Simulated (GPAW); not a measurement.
# SnP (I4mm) in GPAW: convergence with basis set

Aim: find how far basis set must go before the results for SnP settle, at PBE. This setting moves, with any that are tied to it; all else stays.

Program: GPAW 26.7.0. These are calculated values, not measurements. Logs are shortened: lines on timing, memory, paths and dates and some standing lists are left out, and cuts for length are marked. The log counts tension as positive stress, the text compression.

**1. Starting point**

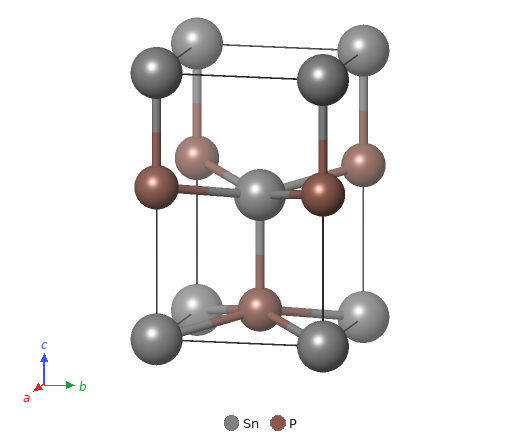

The structure, seen slightly off an axis (tin grey, phosphorus brown).

The cell comes from a database or a generator and needn't be the stable form of this composition.

**2. With basis set lcao:sz(dzp)**

File run.py:

```python
from ase.dft.bandgap import bandgap
from ase.io import read, write
from gpaw import GPAW

atoms = read('SnP.xyz')

calc = GPAW(mode='lcao',
            h=0.16,
            basis='sz(dzp)',
            xc='PBE',
            kpts={'size': (6, 6, 6), 'gamma': True},
            occupations={'name': 'fermi-dirac', 'width': 0.05},
            convergence={'density': 1e-05, 'energy': 1e-05},
            maxiter=100,
            txt='gpaw.txt')
atoms.calc = calc
energy = atoms.get_potential_energy()
forces = atoms.get_forces()
calc.write('gs.gpw')
write('result.traj', atoms)
print(f'Energy: {energy:.6f} eV')
print('Forces (eV/A):')
print(forces.round(4))
print('Fermi level:', round(calc.get_fermi_level(), 4), 'eV')
print(f'Gap: {bandgap(calc)[0]:.4f} eV, direct: {bandgap(calc, direct=True)[0]:.4f} eV')
```

File SnP.xyz:

```xyz
2
Lattice="-1.9203422812 1.9203422812 3.0350411077 1.9203422812 -1.9203422812 3.0350411077 1.9203422812 1.9203422812 -3.0350411077" Properties=species:S:1:pos:R:3 pbc="T T T"
Sn     0.0000000000      0.0000000000      0.0036960731
P      0.0000000000      0.0000000000      3.4683970242
```

Potentials or basis: GPAW PAW data sets (gpaw-data 1.2.1), lcao:sz(dzp).

Launch:

```bash
$ OMP_NUM_THREADS=1 python run.py
```

It took 15 s on 1 thread of Intel Xeon 6975P-C (Granite Rapids), shared host; peak memory 0.17 GiB.

What came out:

| Property | Result |
| --- | --- |
| Free energy | -7.6978 eV |
| Largest force | 0.416 eV/Å |
| Band gap on the k mesh | none (metal or under the smearing width) |

**3. With basis set lcao:szp(dzp)**

run.py, as its differences from that of step 2:

```diff
@@ -8,3 +8,3 @@
             h=0.16,
-            basis='sz(dzp)',
+            basis='szp(dzp)',
             xc='PBE',
```

SnP.xyz is that of step 2.

Potentials or basis: GPAW PAW data sets (gpaw-data 1.2.1), lcao:szp(dzp).

Launch:

```bash
$ OMP_NUM_THREADS=1 python run.py
```

Run time: 54 s. Hardware: 1 thread of Intel Xeon 6975P-C (Granite Rapids), shared host; peak memory 0.18 GiB.

Results:

```
Free energy            : -8.6403 eV
Largest force          : 0.252 eV/Å
Band gap on the k mesh : none (metal or under the smearing width)
```

**4. With basis set lcao:dz(dzp)**

run.py, as its differences from that of step 3:

```diff
@@ -8,3 +8,3 @@
             h=0.16,
-            basis='szp(dzp)',
+            basis='dz(dzp)',
             xc='PBE',
```

SnP.xyz is that of step 3.

Potentials or basis: GPAW PAW data sets (gpaw-data 1.2.1), lcao:dz(dzp).

Launch:

```bash
$ OMP_NUM_THREADS=1 python run.py
```

Run time: 23 s. Hardware: 1 thread of Intel Xeon 6975P-C (Granite Rapids), shared host; peak memory 0.18 GiB.

What came out:

```
Free energy            : -8.2998 eV
Largest force          : 0.340 eV/Å
Band gap on the k mesh : none (metal or under the smearing width)
```

**5. With basis set lcao:dzp**

run.py, as its differences from that of step 4:

```diff
@@ -8,3 +8,3 @@
             h=0.16,
-            basis='dz(dzp)',
+            basis='dzp',
             xc='PBE',
```

SnP.xyz is that of step 4.

Potentials or basis: GPAW PAW data sets (gpaw-data 1.2.1), lcao:dzp.

Launch:

```bash
$ OMP_NUM_THREADS=1 python run.py
```

Wall time 71 s (1 thread of Intel Xeon 6975P-C (Granite Rapids), shared host); peak memory 0.19 GiB.

Results (log left out):

- Free energy: -8.9304 eV
- Largest force: 0.183 eV/Å
- Band gap on the k mesh: none (metal or under the smearing width)

**6. With basis set fd**

run.py, as its differences from that of step 5:

```diff
@@ -6,5 +6,4 @@
 
-calc = GPAW(mode='lcao',
+calc = GPAW(mode='fd',
             h=0.16,
-            basis='dzp',
             xc='PBE',
@@ -12,2 +11,3 @@
             occupations={'name': 'fermi-dirac', 'width': 0.05},
+            nbands=18,
             convergence={'density': 1e-05, 'energy': 1e-05},
```

SnP.xyz is that of step 5.

Potentials or basis: GPAW PAW data sets (gpaw-data 1.2.1), fd.

Launch:

```bash
$ OMP_NUM_THREADS=1 python run.py
```

It took 29 s on 1 thread of Intel Xeon 6975P-C (Granite Rapids), shared host; peak memory 0.27 GiB.

The run converged. Its results:

| Item | Value |
| --- | --- |
| Free energy | -9.4548 eV |
| Largest force | 0.142 eV/Å |
| Band gap on the k mesh | none (metal or under the smearing width) |

**7. With basis set pw**

run.py, as its differences from that of step 6:

```diff
@@ -2,3 +2,4 @@
 from ase.io import read, write
-from gpaw import GPAW
+from ase.units import GPa
+from gpaw import GPAW, PW
 
@@ -6,4 +7,3 @@
 
-calc = GPAW(mode='fd',
-            h=0.16,
+calc = GPAW(mode=PW(600),
             xc='PBE',
@@ -18,2 +18,3 @@
 forces = atoms.get_forces()
+stress = atoms.get_stress()
 calc.write('gs.gpw')
@@ -23,2 +24,3 @@
 print(forces.round(4))
+print('Stress (GPa):', (stress / GPa).round(3))
 print('Fermi level:', round(calc.get_fermi_level(), 4), 'eV')
```

SnP.xyz is that of step 6.

Potentials or basis: GPAW PAW data sets (gpaw-data 1.2.1), pw.

Launch:

```bash
$ OMP_NUM_THREADS=1 python run.py
```

gpaw.txt:

```text
__  _  _
 | _ |_)|_||  |
 |__||  | ||/\| - 26.7.0

Input parameters:
  mode=PW(ecut=600.0),
  convergence={'density': 1e-05, 'energy': 1e-05},
  kpts=MonkhorstPack(size=(6, 6, 6), gamma=True),
  maxiter=100,
  nbands=18,
  occupations=Occupations(name='fermi-dirac', width=0.05),
  xc=XC(name='PBE')

Diagonalizing LCAO Hamiltonian
Converting LCAO to pw mode

       P

       Sn

Atoms  # Å, Bohr magnetons
|   | symbol |        x |        y |        z |    initial magnetic moments |
|---|--------|----------|----------|----------|-----------------------------|
| 0 |     Sn | 0.000000 | 0.000000 | 0.003696 | ( 0.0000,  0.0000,  0.0000) |
| 1 |      P | 0.000000 | 0.000000 | 3.468397 | ( 0.0000,  0.0000,  0.0000) |

Unit cell  # Å
| periodic |         x |         y |         z |  lengths |     angles |
|----------|-----------|-----------|-----------|----------|------------|
|      yes | -1.920342 |  1.920342 |  3.035041 | 4.072702 | 123.734566 |
|      yes |  1.920342 | -1.920342 |  3.035041 | 4.072702 | 123.734566 |
|      yes |  1.920342 |  1.920342 | -3.035041 | 4.072702 |  83.644764 |

Number of symmetries: 8
Symmetry operations  # r_c * U_cc + t_c -> r_c
|   | kind |            matrix            |
|---|------|------------------------------|
| 0 |  σ   |  1, 1, 1,  0, 0,-1,  0,-1, 0 |
| 1 |  C4  |  1, 1, 1,  0, 0,-1, -1, 0, 0 |
| 2 |  E   |  1, 0, 0,  0, 1, 0,  0, 0, 1 |
| 3 |  σ   |  1, 0, 0,  0, 1, 0, -1,-1,-1 |
| 4 |  σ   |  0, 1, 0,  1, 0, 0,  0, 0, 1 |
| 5 |  C2  |  0, 1, 0,  1, 0, 0, -1,-1,-1 |
| 6 |  C4  |  0, 0,-1,  1, 1, 1,  0,-1, 0 |
| 7 |  σ   |  0, 0,-1,  1, 1, 1, -1, 0, 0 |

BZ-sampling:
  Number of BZ points: 216
  Number of IBZ points: 30

  Monkhorst-Pack size: [6, 6, 6]
  Monkhorst-Pack shift: [0.08333333333333333, 0.08333333333333333, 0.08333333333333333]

K-points  # in reciprocal-cell coordinates
|     |                                coordinates |     weight |
|-----|--------------------------------------------|------------|
|   0 | (  0.00000000,   0.00000000,   0.00000000) | 0.00462963 |
|   1 | (  0.16666667,  -0.16666667,   0.00000000) | 0.01851852 |
|   2 | (  0.16666667,  -0.16666667,   0.16666667) | 0.01851852 |
|   3 | (  0.16666667,   0.00000000,   0.00000000) | 0.03703704 |
|   4 | (  0.16666667,   0.16666667,  -0.16666667) | 0.00925926 |
|   5 | (  0.33333333,  -0.33333333,   0.00000000) | 0.01851852 |
|   6 | (  0.33333333,  -0.33333333,   0.16666667) | 0.03703704 |
|   7 | (  0.33333333,  -0.33333333,   0.33333333) | 0.01851852 |
|   8 | (  0.33333333,  -0.16666667,   0.00000000) | 0.07407407 |
|   9 | (  0.33333333,  -0.16666667,   0.16666667) | 0.03703704 |
| ... |                                            |            |
|  29 | (  0.50000000,   0.50000000,   0.50000000) | 0.00462963 |

Plane wave coefficients: 1512
Cutoff: 600.0 eV

Spin-components: 1 (collinear spins)
Bands:           18
Projectors:      11
Spin-degeneracy: 2
Datatype:        complex128

Parallelization:
  kpt:    1
  domain: 1
  band:   1

Density:
  Valence electrons: 19.0
  Components: 1
  Grid points: [24 24 24]
  Charge: 0.0  # |e|

Potential:
  Grid points: [24 24 24]

species:
  Sn:
    name:    Tin
    Z:       50.0
    valence: 14
    core:    36
    charge:  0.0  # [|e|]
    compensation charges:
      type: gauss
      rc: 0.38  # [Å]
      lmax: 2
    cutoffs:
      filter: 2.23  # [Å]
      core: 2.35  # [Å]
    projectors
    | kind |    occ | energy [eV] | rcut [Å] |
    |------|--------|-------------|----------|
    |   5s |  2.000 |     -10.538 |    1.201 |
    |   5p |  2.000 |      -3.696 |    1.270 |
    |   4d | 10.000 |     -25.845 |    1.185 |
    |    s |        |      16.674 |    1.201 |
    |    p |        |      23.515 |    1.270 |
    |    d |        |       1.367 |    1.185 |

    Using partial waves for Sn as LCAO basis

  P:
    name:    Phosphorus
    Z:       15.0
    valence: 5
    core:    10
    charge:  0.0  # [|e|]
    compensation charges:
      type: gauss
      rc: 0.30  # [Å]
      lmax: 2
    cutoffs:
      filter: 1.69  # [Å]
      core: 1.81  # [Å]
    projectors
    | kind |    occ | energy [eV] | rcut [Å] |
    |------|--------|-------------|----------|
    |   3s |  2.000 |     -13.968 |    0.953 |
    |   3p |  3.000 |      -5.506 |    0.953 |
    |    s |        |      13.244 |    0.953 |
    |    p |        |      21.705 |    0.953 |
    |    d |        |       0.000 |    0.953 |

    Using partial waves for P as LCAO basis

Reference energy: -177313.606966  # eV

eigensolver:
  PPCG
  Converge bands: occupied
  niter=2

density mixing:
  MSR1-Mixer
  Pratt-step length: 0.05
  Maximum mixing coefficient: 0.75
  Old densities: 10
  SVD Regularization: 0.005
  Good broyden scale: 1.0
  Trust region scale: 1.0
  Backstep threshold: 4.0
  History deletion threshold: 6.0
  Fourier metric: weight=20.0, sigma=0.015

occupation numbers:
  Fermi-Dirac:
    width: 0.0500  # eV

poisson solver:
  ecut: 4800.0  # eV

xc functional:
  name: PBE with 2 nearest neighbor stencil

convergence criteria:
- Maximum integral of absolute [dens]ity change: 1e-05 electrons / valence electron
- Maximum [total energy] change in last 3 cyles: 1e-05 eV / valence electron
- Maximum integral of absolute [eigenst]ate change: 4e-08 eV^2 / valence electron
maximum number of iterations: 100

SCF iterations
|iter     | |      energy | eigst |  dens |
|---------|-|-------------|-------|-------|
|iter:   1| |   -9.580874 | -0.02 |       |
|iter:   2| |   -9.546479 | -2.26 | -1.26 |
|iter:   3| |   -9.419728 | -2.12 | -1.30 |
|iter:   4| |   -9.421067 | -3.61 | -1.89 |
|iter:   5| |   -9.421391 | -4.21 | -2.37 |
|iter:   6| |   -9.421404 | -5.92 | -3.26 |
|iter:   7| |   -9.421405c| -6.80 | -3.81 |
|iter:   8| |   -9.421405c| -7.63c| -4.79 |
|iter:   9| |   -9.421405c| -8.07c| -5.55c|

Converged in 9 steps
Energy contributions relative to reference atoms: (reference = -177313.606966)

Energy contributions:
  Kinetic:          12.080380
  Coulomb:         -11.143533
  Zero:             -0.042884
  External:          0.000000
  Xc:              -10.312285
  Entropy:          -0.006166
  Spinorbit:         0.000000
  ----------------------------
  Free energy:      -9.424489
  Extrapolated:     -9.421405

dipole moment: (-11.672094, -11.672094, -1.527271)  # |e|*Ang

Fermi level: 7.136
Eigenvalues  # (at kpt = [0.000, 0.000, 0.000])
| band index |      eig [eV] | occ [0-2] |
|------------|---------------|-----------|
|          0 |       -14.459 |     2.000 |
|        ... |               |           |
|          2 |       -14.437 |     2.000 |
|          3 |       -14.427 |     2.000 |
|          4 |       -14.427 |     2.000 |
|          5 |        -5.933 |     2.000 |
|          6 |         5.155 |     2.000 |
|          7 |         5.615 |     2.000 |
[... 8 lines left out ...]
|         16 |        15.248 |     0.000 |
|         17 |        15.935 |     0.000 |

No gap
No difference between direct/indirect transitions

Forces  # eV/Ang
|        x |       y |        z |
|----------|---------|----------|
| -0.00000 | 0.00000 |  0.14086 |  # Sn   0
|  0.00000 | 0.00000 | -0.14083 |  # P    1

Stress tensor  # eV/Ang^3
|         x |         y |         z |
|-----------|-----------|-----------|
| -0.004216 |  0.000000 |  0.000000 |
|  0.000000 | -0.004216 |  0.000000 |
|  0.000000 |  0.000000 | -0.014384 |

# Writing to gs.gpw (mode='')
```

stdout:

```text
Energy: -9.421405 eV
Forces (eV/A):
[[-0.      0.      0.1409]
 [ 0.      0.     -0.1408]]
Stress (GPa): [-0.675 -0.675 -2.305  0.     0.     0.   ]
Fermi level: 7.1361 eV
Gap: 0.0000 eV, direct: 0.0000 eV
```

Run time: 8.5 s. Hardware: 1 thread of Intel Xeon 6975P-C (Granite Rapids), shared host; peak memory 0.16 GiB.

What came out:

- Free energy: -9.4245 eV
- Pressure: 1.2 GPa
- Largest force: 0.141 eV/Å
- Band gap on the k mesh: none (metal or under the smearing width)

**8. Summary**

| basis set | energy less the tightest run, at zero smearing (meV/atom) | largest force (eV/Å) | SCF cycles | CPU time (s) | peak memory (GiB) |
| --- | --- | --- | --- | --- | --- |
| lcao:sz(dzp) | 863.80 | 0.416 | 8 | 15 | 0.17 |
| lcao:szp(dzp) | 392.21 | 0.252 | 8 | 54 | 0.18 |
| lcao:dz(dzp) | 562.73 | 0.340 | 9 | 23 | 0.18 |
| lcao:dzp | 247.05 | 0.183 | 9 | 71 | 0.19 |
| fd | -15.16 | 0.142 | 10 | 29 | 0.27 |
| pw | 0.00 | 0.141 | 9 | 8.5 | 0.16 |

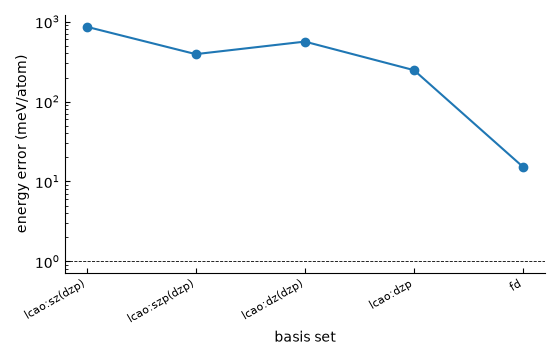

Size of the energy error against the tightest run, which is left out; errors under 0.01 meV/atom are drawn at 0.01, and the dashed line marks 1 meV/atom.

Against the tightest run, the largest force stays within 0.005 eV/Å from fd on. Not settled before the last step: the energy (to 1 meV/atom). The tightest run that finished is the yardstick and may itself not be fully converged.

Caveats: all runs use coarse meshes.
